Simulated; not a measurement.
Cell and atoms:

```yaml
crystal:
  lattice:
    - [2.46563, 0.00000, 0.00000]
    - [-1.23281, 2.13417, 0.00000]
    - [0.00000, 0.00000, 23.78427]
  atoms:
    - { symbol: C, position: [0.66670, 0.33340, 0.35738] }
    - { symbol: C, position: [0.33330, 0.66660, 0.35738] }
    - { symbol: C, position: [0.16670, 0.33340, 0.50000] }
    - { symbol: C, position: [0.83330, 0.66660, 0.50000] }
    - { symbol: C, position: [0.66670, 0.33340, 0.64262] }
    - { symbol: C, position: [0.33330, 0.66660, 0.64262] }
```

### Before looking at a picture, describe the arrangement of atoms.

The element is carbon. The cell holds six atoms. About every C there are three C in a trigonal planar arrangement at 1.42 Å. The contacts within bonding distance build C layers parallel to (001).

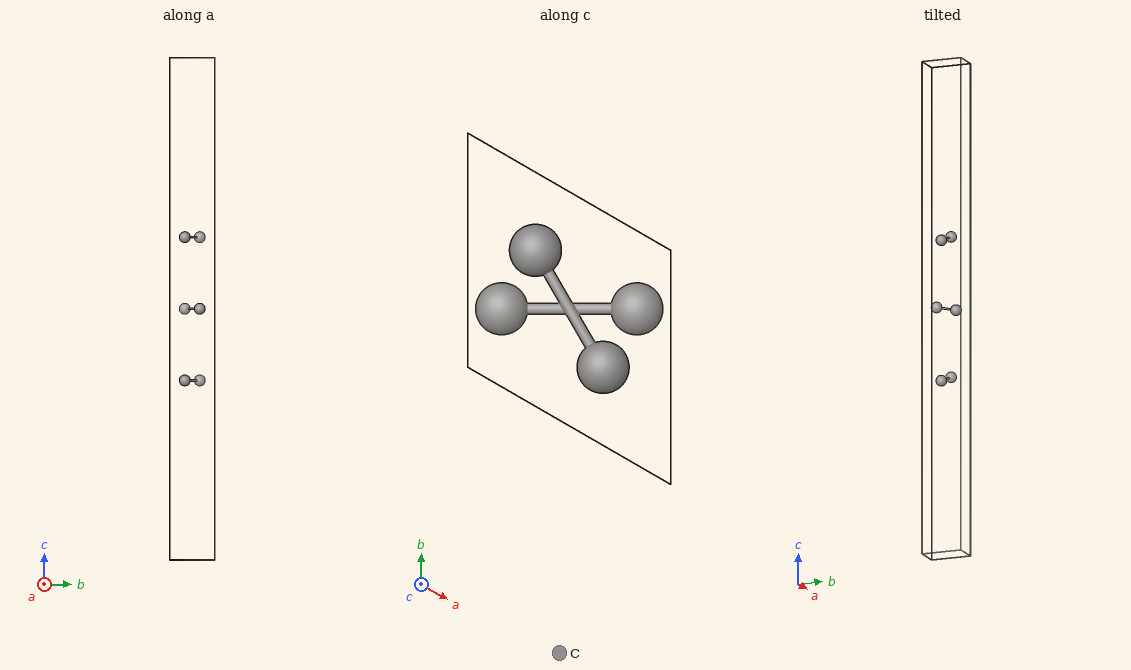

View along the a axis, along the c axis and slightly off an axis, drawn as a ball-and-stick model. The parallelepiped is the simulation cell. Colours: carbon grey.

Provenance: a structure based on an entry of the Crystallography Open Database, from which, or from its relaxed cell, a slab was cut. The atoms were relaxed in a fixed cell with DFT PBE+D3(BJ), scalar-relativistic, plane waves, PAW, but for two held in place.

Cost: a run of the PBE+D3(BJ) relaxation behind this (6 atoms in its input) took 22 s of wall time on one thread of Arm Neoverse V2, with a peak memory of 0.36 GiB. The command was `dft run input.yaml --threads 1 --pin off --max-ram 2560MiB --backend cpu --events-out ev --progress --plain --runs-dir out`. The host was shared with other jobs. The program was a development build.
